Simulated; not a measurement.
Input structure:

```cif
data_structure
_symmetry_space_group_name_H-M 'P 1'
_symmetry_Int_Tables_number 1
_cell_length_a 2.9037
_cell_length_b 2.9037
_cell_length_c 15.2435
_cell_angle_alpha 90.000
_cell_angle_beta 90.000
_cell_angle_gamma 120.000
_cell_volume 111.31
loop_
_atom_site_label
_atom_site_type_symbol
_atom_site_fract_x
_atom_site_fract_y
_atom_site_fract_z
_atom_site_occupancy
Ag1 Ag 0.66667 0.33333 0.23360 1
Ag2 Ag 0.66667 0.33333 0.61067 1
Ag3 Ag 0.66667 0.33333 0.92213 1
Ag4 Ag 0.33333 0.66667 0.38933 1
Ag5 Ag 0.33333 0.66667 0.76640 1
Ag6 Ag 0.33333 0.66667 0.07787 1
```

Summarise the structure in words.

Answer. The element is silver. The atoms follow space group P-3m1 (No. 164); the Bravais lattice is primitive hexagonal. The cell holds six atoms. Ag takes three kinds of site: 2d with twelve Ag in an anticuboctahedral arrangement at 2.90 Å; 2d with nine Ag at 2.90 Å; 2d with twelve Ag in an anticuboctahedral arrangement at 2.90 Å. The contacts within bonding distance build Ag layers parallel to (001).

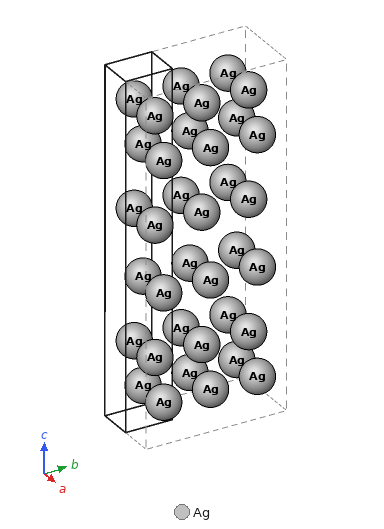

The figure gives a spheres-only picture of the atoms, viewed slightly off an axis. Shown are 2×3×1 repeats of the conventional unit cell, one of them outlined in solid lines. Colours: silver light grey.

Its origin is a structure as deposited in the Crystallography Open Database. The crystal was then opened or pressed together across a cut. It went into a calculation with the program.

The r2SCAN single point behind this (6 atoms in its input) needed 69 s (wall time) on 2 threads of virtual AMD Turin (Zen 5), with a peak memory of 1.8 GiB. Command: `dft run input.yaml --threads 2 --pin off --max-ram 5120MiB --backend cpu --events-out ev --progress --plain --runs-dir out`. The host was shared, and the program was a development build.
